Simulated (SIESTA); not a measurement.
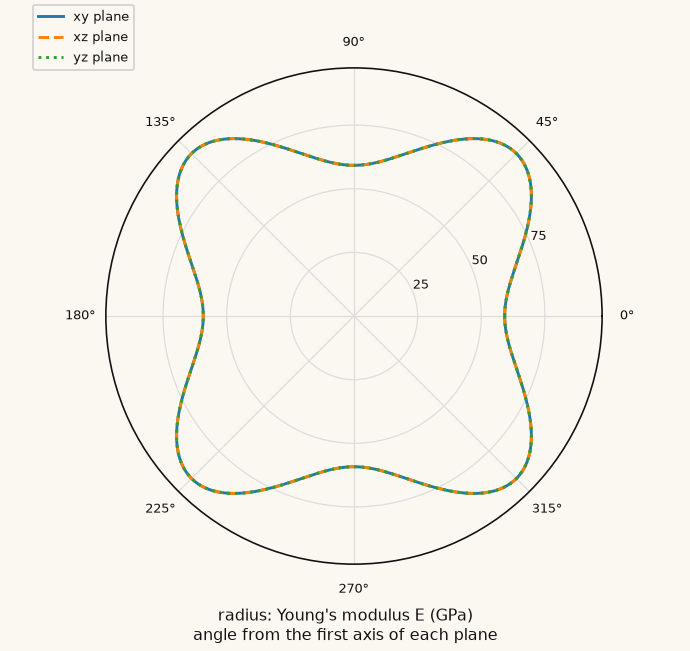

The figure shows the Young's modulus as a function of direction in the xy, xz and yz planes.

Computed with SIESTA 5.4.2: DFT in numerical atomic orbitals with pseudopotentials, no spin polarisation; elastic constants in Voigt order on the axes of the given cell. Level: PBEsol.

Q: For which of these solids was it computed?
A. TiC, Fm-3m (No. 225), 9.9 Å³/atom
B. MgB₂, P6/mmm (No. 191), 9.8 Å³/atom
C. InP, F-43m (No. 216), 25.5 Å³/atom
D. BAs, F-43m (No. 216), 13.8 Å³/atom

A: C, InP: E along x, y, z: 59.2, 59.2, 59.2 GPa. The others give: MgB₂, E along x, y, z: 365, 365, 309 GPa; BAs, E along x, y, z: 228, 228, 228 GPa; TiC, E along x, y, z: 494, 494, 494 GPa.

For BAs, limits of the calculation: mulliken charges of long orbitals.

For InP, limits of the calculation: mulliken charges of long orbitals.

For MgB₂, limits of the calculation: mulliken charges of long orbitals.

For TiC, limits of the calculation: mulliken charges of long orbitals.

Cost: 4 timed runs behind this (PBEsol elastic-constant; inputs of 2 to 3 atoms) took 8.1 to 36 min of wall time each, on one thread of various AMD EPYC, Arm Neoverse and Intel Xeon processors. The hosts were shared with other jobs.
